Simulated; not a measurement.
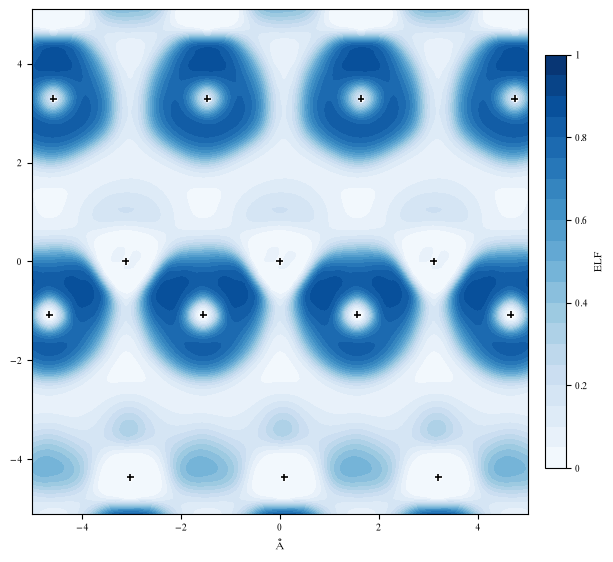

The electron localisation function on a plane through atoms (crosses mark nuclei in the plane).

All numbers below come from DFT PBEsol, scalar-relativistic, plane waves, PAW.

Candidates:
A. AlN, a = 3.11 Å, b = 5.39 Å, c = 5.88 Å, α = 117.32°, β = 105.36°, γ = 90.00°. Space group P2₁.
B. Al₂Ru, a = 4.70 Å, b = 7.98 Å, c = 8.77 Å, α = 90.00°, β = 90.00°, γ = 90.00°. Space group Fddd; a cell that goes back to a database of computed crystals (as listed there, or changed since), not necessarily the ambient phase; computed without spin polarisation.

Question: Which candidate gave the map?

Answer: Candidate A: AlN on the (011) plane of the calculation cell, which holds Al and N. Al–N (1.89 Å): the ELF peaks at about 0.90 between the atoms, as expected for a polar covalent bond.

Time and hardware: of two timed runs behind this (inputs of 6 to 8 atoms), the shorter took 15 s of wall time and the longer 29 s, on 2 threads of Intel Xeon 6975P-C (Granite Rapids) or Intel Xeon at 2.7 GHz. The hosts were shared, so the times are rough. The program was a development build.
